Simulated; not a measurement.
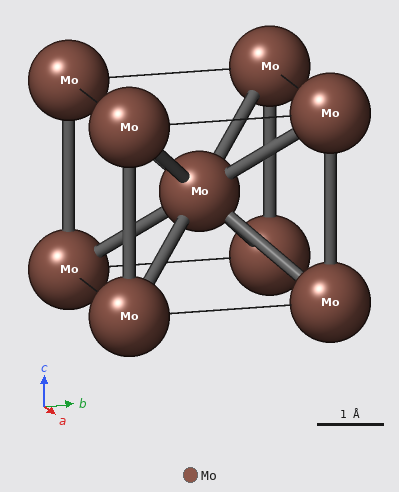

**Figure 1.** The starting structure (ball-and-stick view of the cell of the calculation, seen slightly off an axis).

Mo: geometry relaxation

System: Mo (I4/mmm, 2 atoms in the cell).
Method: DFT r2SCAN, scalar-relativistic, plane waves, PAW, no spin polarisation.

The structure derives from a Materials Project entry. It belongs to a series of runs on one base structure; here: uniaxial strain along c, a, b and atoms relaxed: -6.0 %.

**Output**
```
Engine: dft, aarch64-unknown-linux-gnu
Pseudopotentials: kind: paw
Pseudopotential: Mo, paw, valence charge 14, recommended cutoff 500 eV (meta_gga), Mo.paw
Functional definition: r2SCAN
  parameter k0 = 0.174
  parameter k1 = 0.065
  parameter a1 = 4.9479
  exchange = r2scan_x(k0 = k0, k1 = k1, a1 = a1)
  correlation = r2scan_c
Crystal: 2 atoms, lattice volume = 30.281 Å³
Basis set: ecut = 500 eV, 751 PW (Γ), exchange–correlation on 96×96×96 points (64 copies of the dense FFT grid, shifted against one another)
Bands: 18, of which v1, the nominal top of the filled ones, is band 14 counted from 1 (13 counted from 0)
Symmetry: 32 space group operations
Space group: I4/mmm (ITA 139), of the structure as read, at distance tolerance 3.1e-5 Å
k-points: 405 of 4096
Non-local potential: Mo, projectors of the file, l = 0: 3, l = 1: 2, l = 2: 2, l = 3: 1
PAW form: soft (Blöchl's): semilocal exchange-correlation on the pseudo side does not see the compensation charge
PAW frozen core: Mo, regenerated for the run's functional (the file was generated under x = pbe(κ = 0.804, μ = 0.2195149727645171), c = pbe(β = 0.06672455060314922))
PAW one-centre angular grid: Mo, 590 points (default); XC on 160 Gauss nodes
Initial density: superposition of atomic densities (neutral atoms: chi_scale 0, normalization atom), corrected by the library's trained network
Initial wavefunctions: pseudopotential atomic-orbital guess
Functional: x = r2scan, c = r2scan; τ floored in thin density (d = 2e-4 eV/Å³)
SCF iter   1: F=—  HF=-9935.034297 eV  |F-HF|=—  |Δ(HF+E_count)|=         —  Δρ=9.50e-3  dr2=2.00e-2  dr2_τ=3.96e-2  ethr=1.77e-3  ⟨swp⟩=5.1  Hψ=33816  notcnv=0
preconditioner: auto → none  [metal: Δε(μ)=0.009 eV  Ē_g=5.096 eV  σ=0.100 eV  W_gap=0.05  n_scr=6 (ndim 8)  ℏωp=23.4 eV  f_vac=0.000  D(μ)=1.17/eV (n_scr^D=6)  sad-step TF]
SCF iter   2: F=—  HF=-9935.036352 eV  |F-HF|=—  |Δ(HF+E_count)|=   2.06e-3  Δρ=5.19e-3  dr2=5.35e-3  dr2_τ=2.91e-4  ethr=7.15e-5  ⟨swp⟩=2.1  Hψ=14902  notcnv=0
SCF iter   3: F=—  HF=-9935.035492 eV  |F-HF|=—  |Δ(HF+E_count)|=   8.60e-4  Δρ=3.27e-4  dr2=1.09e-5  dr2_τ=3.89e-6  ethr=1.91e-5  ⟨swp⟩=2.0  Hψ=12006  notcnv=0
SCF iter   4: F=—  HF=-9935.035521 eV  |F-HF|=—  |Δ(HF+E_count)|=   2.89e-5  Δρ=9.21e-5  dr2=1.33e-6  dr2_τ=5.60e-7  ethr=3.90e-8  ⟨swp⟩=2.0  Hψ=12987  notcnv=0
iter 5 did not close the SCF: its close was put off for the readings that it lacked (scf_convergence_deferred on its scf_iter line)
SCF iter   5: F=-9935.035521 eV  HF=-9935.035521 eV  |F-HF|=6.25e-8  |Δ(HF+E_count)|=   3.44e-8  Δρ=2.61e-5  dr2=4.81e-8  dr2_τ=1.69e-8  ethr=4.77e-9  ⟨swp⟩=2.0  Hψ=12066  notcnv=0
SCF iter   6: F=-9935.035521 eV  HF=-9935.035521 eV  |F-HF|=2.26e-9  |Δ(HF+E_count)|=   6.91e-8  Δρ=5.62e-6  dr2=2.74e-9  dr2_τ=5.60e-10  ethr=1.72e-10  ⟨swp⟩=2.0  Hψ=24944  notcnv=0
the search or the solves at the SCF's close seem to have found levels that the self-consistency loop had missed (the run counts 2). By its estimate they hold under 1e-12 electrons; where the run keeps them, the occupations were computed again with them
SCF 1 converged in 6 iterations: F = -9935.035521 eV  dr2 = 2.74e-9
  greatest PAW one-centre occupation: 0.997 electrons in one spin orbital (limit 2), on the Mo atom at site 1 (counted from 0), in its partial waves of l = 0
relax step   1: F+E_penalty+E_count = -9935.03552097 eV  Δ(F+E_penalty+E_count) = +0.000e0 eV  max|allowed force component| = 1.657e-29 eV/Å  Δτ_max = 0.0000 Å  P = +10.274 GPa  Ω = 30.281 Å³  fix = [c, alpha, beta, gamma]  reactions: c +28.142 GPa  (6 SCF iters, dr2 threshold 1.00e-7 eV, accepted)
Crystal: 2 atoms, lattice volume = 30.632 Å³
Basis set: ecut = 500 eV, 759 PW (Γ), exchange–correlation on 96×96×96 points (64 copies of the dense FFT grid, shifted against one another)
Initial density: handed on by an earlier stage of this run
Initial wavefunctions: those handed on with the density
iter 1 solved again at ethr=3.19e-7 eV; its pass at ethr=3.10e-3 eV (dr2=8.94e-5 eV) is discarded
SCF iter   1: F=—  HF=-9935.026635 eV  |F-HF|=—  |Δ(HF+E_count)|=         —  Δρ=8.32e-4  dr2=9.16e-5  dr2_τ=5.69e-3  ethr=3.19e-7  ⟨swp⟩=2.2  Hψ=47662  notcnv=0
preconditioner: auto → none  [metal: Δε(μ)=0.007 eV  Ē_g=4.996 eV  σ=0.100 eV  W_gap=0.04  n_scr=6 (ndim 8)  ℏωp=23.2 eV  f_vac=0.000  D(μ)=1.18/eV (n_scr^D=6)]
SCF iter   2: F=—  HF=-9935.034083 eV  |F-HF|=—  |Δ(HF+E_count)|=   7.45e-3  Δρ=6.19e-4  dr2=4.12e-5  dr2_τ=9.40e-6  ethr=3.19e-7  ⟨swp⟩=2.0  Hψ=13042  notcnv=0
SCF iter   3: F=—  HF=-9935.034116 eV  |F-HF|=—  |Δ(HF+E_count)|=   3.32e-5  Δρ=3.01e-4  dr2=8.86e-6  dr2_τ=2.24e-6  ethr=1.47e-7  ⟨swp⟩=2.4  Hψ=10964  notcnv=0
SCF iter   4: F=—  HF=-9935.034129 eV  |F-HF|=—  |Δ(HF+E_count)|=   1.30e-5  Δρ=3.39e-5  dr2=2.65e-7  dr2_τ=1.23e-7  ethr=3.17e-8  ⟨swp⟩=2.0  Hψ=12091  notcnv=0
SCF iter   5: F=-9935.034129 eV  HF=-9935.034129 eV  |F-HF|=1.32e-8  |Δ(HF+E_count)|=   1.57e-8  Δρ=1.64e-5  dr2=5.84e-8  dr2_τ=6.28e-9  ethr=7.14e-10  ⟨swp⟩=5.0  Hψ=31135  notcnv=0
SCF 2 converged in 5 iterations: F = -9935.034129 eV  dr2 = 5.84e-8
relax step   2: F+E_penalty+E_count = -9935.03412879 eV  Δ(F+E_penalty+E_count) = +1.392e-3 eV  max|allowed force component| = 7.100e-30 eV/Å  Δτ_max = 0.0000 Å  P = +6.896 GPa  Ω = 30.632 Å³  energy of the carried Pulay correction = -1.713e-4 eV  fix = [c, alpha, beta, gamma]  (5 SCF iters, dr2 threshold 2.00e-7 eV, rejected (line search))
Crystal: 2 atoms, lattice volume = 30.406 Å³
iter 1 solved again at ethr=1.03e-7 eV; its pass at ethr=3.10e-3 eV (dr2=2.87e-5 eV) is discarded
SCF iter   1: F=—  HF=-9935.032945 eV  |F-HF|=—  |Δ(HF+E_count)|=         —  Δρ=5.34e-4  dr2=3.37e-5  dr2_τ=2.34e-3  ethr=1.03e-7  ⟨swp⟩=3.0  Hψ=47628  notcnv=0
preconditioner: auto → none  [metal: Δε(μ)=0.003 eV  Ē_g=5.047 eV  σ=0.100 eV  W_gap=0.02  n_scr=6 (ndim 8)  ℏωp=23.3 eV  f_vac=0.000  D(μ)=1.19/eV (n_scr^D=6)]
SCF iter   2: F=—  HF=-9935.035950 eV  |F-HF|=—  |Δ(HF+E_count)|=   3.00e-3  Δρ=3.91e-4  dr2=1.54e-5  dr2_τ=3.41e-6  ethr=1.03e-7  ⟨swp⟩=2.1  Hψ=13089  notcnv=0
SCF iter   3: F=—  HF=-9935.035966 eV  |F-HF|=—  |Δ(HF+E_count)|=   1.56e-5  Δρ=1.79e-4  dr2=3.10e-6  dr2_τ=7.83e-7  ethr=5.50e-8  ⟨swp⟩=2.5  Hψ=11604  notcnv=0
SCF iter   4: F=—  HF=-9935.035971 eV  |F-HF|=—  |Δ(HF+E_count)|=   4.61e-6  Δρ=2.09e-5  dr2=1.15e-7  dr2_τ=5.20e-8  ethr=1.11e-8  ⟨swp⟩=2.0  Hψ=12082  notcnv=0
SCF iter   5: F=—  HF=-9935.035971 eV  |F-HF|=—  |Δ(HF+E_count)|=   1.59e-8  Δρ=8.27e-6  dr2=1.41e-8  dr2_τ=1.75e-9  ethr=4.12e-10  ⟨swp⟩=2.0  Hψ=12104  notcnv=0
SCF iter   6: F=—  HF=-9935.035971 eV  |F-HF|=—  |Δ(HF+E_count)|=   1.46e-9  Δρ=1.41e-6  dr2=3.63e-10  dr2_τ=2.50e-11  ethr=5.02e-11  ⟨swp⟩=3.0  Hψ=13260  notcnv=0
SCF iter   7: F=—  HF=-9935.035971 eV  |F-HF|=—  |Δ(HF+E_count)|=  1.86e-10  Δρ=2.18e-7  dr2=7.52e-12  dr2_τ=1.36e-12  ethr=1.30e-12  ⟨swp⟩=2.3  Hψ=10995  notcnv=0
SCF iter   8: F=-9935.035971 eV  HF=-9935.035971 eV  |F-HF|=0.00e0  |Δ(HF+E_count)|=  3.64e-12  Δρ=7.53e-8  dr2=8.96e-13  dr2_τ=1.08e-13  ethr=1.00e-12  ⟨swp⟩=5.0  Hψ=28330  notcnv=0
SCF 3 converged in 8 iterations: F = -9935.035971 eV  dr2 = 8.96e-13
relax step   3: F+E_penalty+E_count = -9935.03597053 eV  Δ(F+E_penalty+E_count) = -4.496e-4 eV  max|allowed force component| = 1.627e-30 eV/Å  Δτ_max = 0.0000 Å  P = +9.051 GPa  Ω = 30.406 Å³  energy of the carried Pulay correction = -6.107e-5 eV  fix = [c, alpha, beta, gamma]  reactions: c +27.197 GPa  (8 SCF iters, accepted)
Crystal: 2 atoms, lattice volume = 30.404 Å³
iter 1 solved again at ethr=8.13e-12 eV; its pass at ethr=3.10e-3 eV (dr2=2.28e-9 eV) is discarded
SCF iter   1: F=—  HF=-9935.035971 eV  |F-HF|=—  |Δ(HF+E_count)|=         —  Δρ=4.68e-6  dr2=2.76e-9  dr2_τ=1.80e-7  ethr=8.13e-12  ⟨swp⟩=3.0  Hψ=47100  notcnv=0
preconditioner: auto → none  [metal: Δε(μ)=0.004 eV  Ē_g=5.045 eV  σ=0.100 eV  W_gap=0.02  n_scr=6 (ndim 8)  ℏωp=23.3 eV  f_vac=0.000  D(μ)=1.19/eV (n_scr^D=6)]
SCF iter   2: F=—  HF=-9935.035972 eV  |F-HF|=—  |Δ(HF+E_count)|=   2.31e-7  Δρ=3.39e-6  dr2=1.18e-9  dr2_τ=2.70e-10  ethr=8.13e-12  ⟨swp⟩=2.1  Hψ=13074  notcnv=0
SCF iter   3: F=-9935.035972 eV  HF=-9935.035972 eV  |F-HF|=3.57e-10  |Δ(HF+E_count)|=   1.08e-9  Δρ=1.67e-6  dr2=2.67e-10  dr2_τ=6.59e-11  ethr=4.12e-12  ⟨swp⟩=4.0  Hψ=22640  notcnv=0
SCF 4 converged in 3 iterations: F = -9935.035972 eV  dr2 = 2.67e-10
relax step   4: F+E_penalty+E_count = -9935.03597163 eV  Δ(F+E_penalty+E_count) = -1.097e-6 eV  max|allowed force component| = 2.367e-30 eV/Å  Δτ_max = 0.0000 Å  P = +9.071 GPa  Ω = 30.404 Å³  energy of the carried Pulay correction = -6.011e-5 eV  fix = [c, alpha, beta, gamma]  reactions: c +27.212 GPa  (3 SCF iters, dr2 threshold 1.15e-9 eV, accepted)
Initial wavefunctions: pseudopotential atomic-orbital guess (no wavefunctions were taken with the density)
iter 1 solved again at ethr=2.11e-8 eV; its pass at ethr=3.10e-3 eV (dr2=5.90e-6 eV) is discarded
SCF iter   1: F=—  HF=-9935.036027 eV  |F-HF|=—  |Δ(HF+E_count)|=         —  Δρ=4.98e-5  dr2=1.84e-8  dr2_τ=5.85e-8  ethr=2.11e-8  ⟨swp⟩=3.7  Hψ=55462  notcnv=0
SCF iter   2: F=—  HF=-9935.036029 eV  |F-HF|=—  |Δ(HF+E_count)|=   1.75e-6  Δρ=2.49e-5  dr2=4.51e-9  dr2_τ=4.26e-8  ethr=6.55e-11  ⟨swp⟩=2.1  Hψ=11221  notcnv=0
SCF iter   3: F=—  HF=-9935.036029 eV  |F-HF|=—  |Δ(HF+E_count)|=   5.99e-7  Δρ=8.83e-7  dr2=1.66e-10  dr2_τ=5.11e-11  ethr=1.61e-11  ⟨swp⟩=2.0  Hψ=9893  notcnv=0
SCF iter   4: F=—  HF=-9935.036029 eV  |F-HF|=—  |Δ(HF+E_count)|=  1.46e-10  Δρ=2.84e-7  dr2=8.44e-12  dr2_τ=2.17e-12  ethr=1.00e-12  ⟨swp⟩=3.0  Hψ=13111  notcnv=0
SCF iter   5: F=-9935.036029 eV  HF=-9935.036029 eV  |F-HF|=3.64e-12  |Δ(HF+E_count)|=  1.46e-11  Δρ=4.13e-8  dr2=1.45e-13  dr2_τ=8.58e-14  ethr=1.00e-12  ⟨swp⟩=5.0  Hψ=28393  notcnv=0
SCF 5 converged in 5 iterations: F = -9935.036029 eV  dr2 = 1.45e-13
relax step   5: F+E_penalty+E_count = -9935.03602931 eV  Δ(F+E_penalty+E_count) = -5.768e-5 eV  max|allowed force component| = 6.557e-30 eV/Å  Δτ_max = 0.0000 Å  P = +9.072 GPa  Ω = 30.404 Å³  fix = [c, alpha, beta, gamma]  reactions: c +27.213 GPa  stress off target by 1.05e-3 GPa on what of the cell is left free  SCF on the basis re-selected at this cell (its energy is not comparable with the rows above)  (5 SCF iters)
```

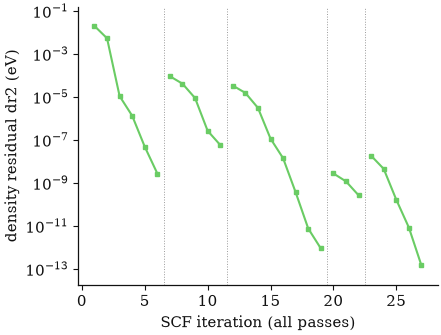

**Figure 2.** Convergence of the self-consistent field: density residual dr2 against the SCF iteration. The dotted lines part the SCF passes of the relaxation: geometry steps, rejected trials and re-solves on a re-selected basis. The 5 passes take 3 to 8 iterations each, 27 in all.

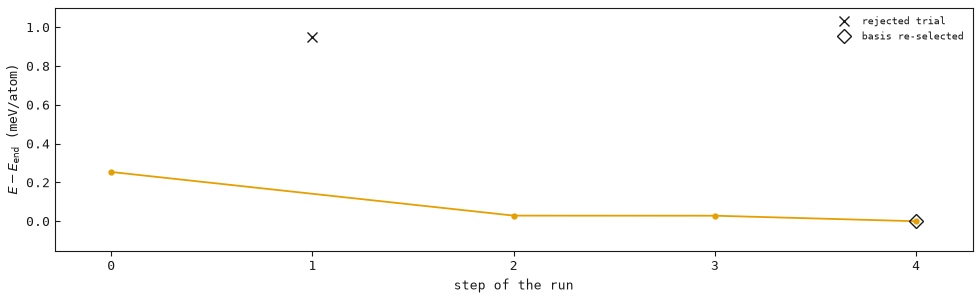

**Figure 3.** Progress of the relaxation, step by step (the first geometry is step 0 here and step 1 in the log). No atom moves by more than 0.005 Å relative to the cell. The energy falls by 0.2 meV per atom in 3 geometry steps. All forces vanish by symmetry, so only the cell relaxes. The pressure goes from 10.27 to 9.07 GPa. The line search rejected the trial step at point 1 (counted from 0) and went back. A last SCF at the same geometry on a re-selected plane-wave basis shifts the energy by next to nothing (0.0 meV per atom).

```
basis re-selected at this cell: Δ(F+E_penalty+E_count) = -5.768e-5 eV, ΔP = +0.001 GPa vs the last step (what re-selecting the basis moved, of the pressure what is left beyond the Pulay correction that the steps carried, after the strain that the cell walked since its last selection, with what the two solves' SCF thresholds leave and, on support functions, any second-order correction that the steps lacked; it is no measure of the basis error at this ecutwfc). This SCF's stress stands 1.05e-3 GPa from its target on what of the cell is left free (relax.cell.stress_tol is 1.50e-2 GPa) and its largest allowed force component is 6.56e-30 eV/Å (relax.f_tol is 8.00e-3 eV/Å): within both
SCF converged after 5 iterations
Free energy (F): -9935.036029 eV
Harris-Foulkes:  -9935.036029 eV  (|F-HF|=3.64e-12)
Internal energy: -9935.030073 eV  (E = F + TS)
E sigma→0 (E₀):  -9935.033051 eV
Entropy (-TS):   -0.005956 eV (-2.978 meV/atom)
Fermi energy:    21.757308 eV
--- Per-component energies (eV) ---
  E_band       = -116.337193
  E_kinetic    = 882.693669
  E_local      = -1523.803506  (includes V_loc(G=0)·N_el)
  E_nonlocal   = 284.899401
  E_hartree    = 504.621848
  E_xc         = -358.020695
  E_vxc        = -514.086478  (∫ρ·V_xc dr)
  E_paw        = -6434.659727  (= ΣΔE_a)
  E_vpaw       = -289.353758  (= ΣTr[D̂ρ^β])
  E_aug_tail   = 0.000006  (compensation charges beyond the density's cutoff)
  E_vtau       = 34.069778  (kinetic-family band-sum trace: ∫τ·v_τ [+ j·A + Jᵃ·Aᵃ] dr)
  E_ewald      = -3290.318662
  E_core_change = -0.442407  (= ΣΔE_core)
  E_smearing   = -0.005956  (= −TS)
  E_closure    = 0.000000  (closes the sum)
  Σ components = -9935.036029   (vs F -9935.036029, Δ=0.00e0)
--- Forces (eV/Å), atoms counted from 1 ---
  atom   1  Mo     0.00000000    -0.00000000     0.00000000
  atom   2  Mo    -0.00000000     0.00000000    -0.00000000
  max |Σ_I F_I| component: 5.82e-30 eV/Å
--- Stress (GPa, compression-positive) ---
        0.001051       0.000000       0.000000
        0.000000       0.001051       0.000000
        0.000000       0.000000      27.212556
  P = ⅓ Tr σ = 9.0716 GPa (90.716 kbar)
--- Band table (eV; the first three rows and the last of 405) ---
  k-point 0: bands = ["-41.5014", "-40.9597", "-15.0859", "-15.0859", "-14.8032", "-13.9021", "-13.9021", "-13.8594", "14.0214", "15.7920", "15.9902", "19.6316", "20.6892", "20.6892", "22.9513", "24.3080", "25.9771", "25.9771"]
  k-point 1: bands = ["-41.4945", "-40.9631", "-15.0735", "-15.0735", "-14.8139", "-13.9122", "-13.9122", "-13.8893", "14.1271", "15.8478", "16.0926", "19.6784", "20.6511", "20.6511", "23.0287", "24.1723", "25.6211", "25.6211"]
  k-point 2: bands = ["-41.4744", "-40.9733", "-15.0368", "-15.0368", "-14.8430", "-13.9748", "-13.9423", "-13.9423", "14.4356", "16.0146", "16.3872", "19.8182", "20.5496", "20.5496", "23.2590", "23.7842", "24.8216", "24.8216"]
  k-point 404: bands = ["-41.1458", "-41.1458", "-14.8090", "-14.8090", "-14.6825", "-14.6825", "-14.6825", "-14.6825", "18.6850", "18.6850", "18.6850", "18.6850", "19.2291", "19.2291", "24.2720", "24.2720", "24.8123", "24.8123"]
--- Relaxed structure (4 steps of the walk, 3 accepted, 1 SCFs on fresh bases) ---
  F+E_penalty+E_count = -9935.03602931 eV   max|allowed force component| = 6.557e-30 eV/Å   (the final SCF, on the basis selected at the relaxed cell)
  cell:  # Å, volume = 30.4036 Å³
    - [3.2041564815358745, 2.0116804029220055e-98, 6.193530933867636e-112]
    - [2.0116804029220055e-98, 3.2041564815358745, 1.2120598454036428e-127]
    - [5.735880864894125e-112, 1.1224987730893384e-127, 2.9614044747]
  atoms:
    - { symbol: Mo, position: [0.0, 0.0, 0.0] }
    - { symbol: Mo, position: [0.5, 0.5, 0.49999999999999994] }
```

**Trajectory as extended XYZ (Å, eV, eV/Å), 5 frames, from step=1 to step=5**
```
2
Lattice="3.1977 0.0000 0.0000 0.0000 3.1977 0.0000 0.0000 0.0000 2.9614" Properties=species:S:1:pos:R:3:forces:R:3 step=1 energy=-9935.03552 pressure_GPa=10.27
Mo    0.0000    0.0000    0.0000    0.0000   0.0000   0.0000
Mo    1.5988    1.5988    1.4807    0.0000   0.0000   0.0000
2
Lattice="3.2162 0.0000 0.0000 0.0000 3.2162 0.0000 0.0000 0.0000 2.9614" Properties=species:S:1:pos:R:3:forces:R:3 step=2 energy=-9935.03413 pressure_GPa=6.90 accepted=F
Mo    0.0000    0.0000    0.0000    0.0000   0.0000   0.0000
Mo    1.6081    1.6081    1.4807    0.0000   0.0000   0.0000
2
Lattice="3.2043 0.0000 0.0000 0.0000 3.2043 0.0000 0.0000 0.0000 2.9614" Properties=species:S:1:pos:R:3:forces:R:3 step=3 energy=-9935.03597 pressure_GPa=9.05
Mo    0.0000    0.0000    0.0000    0.0000   0.0000   0.0000
Mo    1.6021    1.6021    1.4807    0.0000   0.0000   0.0000
2
Lattice="3.2042 0.0000 0.0000 0.0000 3.2042 0.0000 0.0000 0.0000 2.9614" Properties=species:S:1:pos:R:3:forces:R:3 step=4 energy=-9935.03597 pressure_GPa=9.07
Mo    0.0000    0.0000    0.0000    0.0000   0.0000   0.0000
Mo    1.6021    1.6021    1.4807    0.0000   0.0000   0.0000
2
Lattice="3.2042 0.0000 0.0000 0.0000 3.2042 0.0000 0.0000 0.0000 2.9614" Properties=species:S:1:pos:R:3:forces:R:3 step=5 energy=-9935.03603 pressure_GPa=9.07
Mo    0.0000    0.0000    0.0000    0.0000   0.0000   0.0000
Mo    1.6021    1.6021    1.4807    0.0000   0.0000   0.0000
```

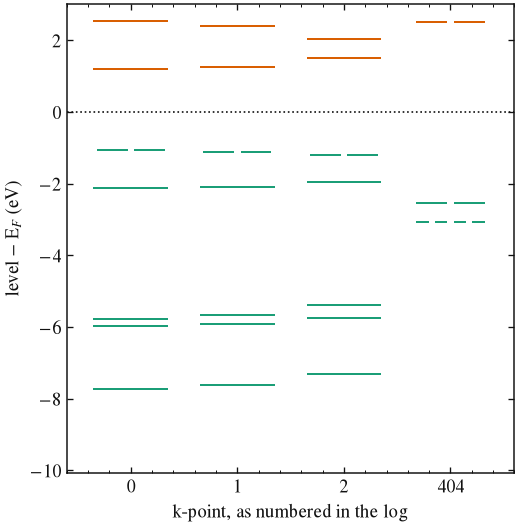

**Figure 4.** Kohn–Sham levels near the Fermi level (dotted) at the few k-points that the log prints; levels within 0.02 eV of each other stand side by side. The system is metallic on the full mesh.

This output came from the following input.

**Input**
```yaml
crystal:
  lattice:
    - [3.1976867466, 0.0, 0.0]
    - [0.0, 3.1976867466, 0.0]
    - [0.0, 0.0, 2.9614044747]
  atoms:
    - { symbol: Mo, position: [0.0, 0.0, 0.0] }
    - { symbol: Mo, position: [0.5, 0.5, 0.5] }
basis:
  ecutwfc: 500
kpoints:
  mp_grid: { grid: [16, 16, 16] }
hamiltonian:
  xc: r2scan
scf:
  occupations: { method: gaussian, width: 0.1 }
output:
  forces: true
  stress: true
  eigenvalues: true
relax:
  adjacent_minimum: "off"
  f_tol: 0.008
  max_steps: 40
  cell: { stress_tol: 0.015, fix: [c, angles] }
```

Command:
```bash
dft run input.yaml --threads 1 --pin off --max-ram 2560MiB --backend cpu --events-out ev --progress --plain --runs-dir out
```

**Results in brief**

| quantity | value |
| --- | --- |
| outcome | converged |
| space group (tolerance 0.01 Å) | I4/mmm (139) |
| electrons treated | 28 |
| free energy | −9935.0360 eV |
| Fermi energy | 21.757 eV |
| gap on the k-point mesh | none (metallic) |
| pressure | 9.07 GPa |
| final volume | 30.40 Å³ |
| largest force (length of the vector) at the end | under 0.001 eV/Å |
| final cell | a = 3.204 Å, b = 3.204 Å, c = 2.961 Å, α = 90.00°, β = 90.00°, γ = 90.00° |
| hardware | 1 thread of Arm Neoverse V2, 24 GiB of memory available, shared host |
| wall time | 2.1 min |
| peak memory | 0.56 GiB |
